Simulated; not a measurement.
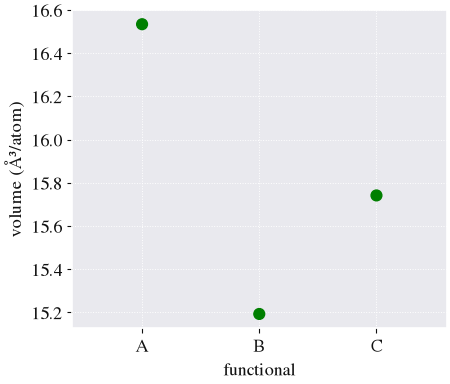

The plot gives the computed volume by functional for CaCo₂As₂, space group I4/mmm (No. 139). The labels are replaced by letters. In alphabetical order the cases are: LDA; PBE; PBE+D3(BJ).

The given structure:
```yaml
crystal:
  lattice:
    - [-2.00436, 2.00436, 5.04701]
    - [2.00436, -2.00436, 5.04701]
    - [2.00436, 2.00436, -5.04701]
  atoms:
    - { symbol: Ca, position: [0.00000, 0.00000, 0.00000] }
    - { symbol: Co, position: [0.75000, 0.25000, 0.50000] }
    - { symbol: Co, position: [0.25000, 0.75000, 0.50000] }
    - { symbol: As, position: [0.36348, 0.36348, 0.00000] }
    - { symbol: As, position: [0.63652, 0.63652, 0.00000] }
```

How it was computed, with an electronic-structure code: volume and cell lengths of one structure relaxed by several density functionals; plane waves with PAW datasets, Γ-centred k mesh. All runs: collinear spin. The state reached is ferromagnetic.

| setting | value |
| --- | --- |
| occupations | Gaussian |
| smearing width | 0.1 eV |

The space group named is that of the starting cell.

Question: Which letter stands for which functional?

Answer: A: PBE (16.5 Å³/atom); B: LDA (15.2 Å³/atom); C: PBE+D3(BJ) (15.7 Å³/atom).

Wall time of the runs with 5 atoms in the input, where recorded: PBE+D3(BJ) cell relaxation, 4.4 min; PBE cell relaxation, 5.1 min; LDA cell relaxation, 7.3 min. They ran on 2 threads of Arm Neoverse V1. Each time covers all that its run computed. The hosts were shared, so the times are rough. The program was a development build.
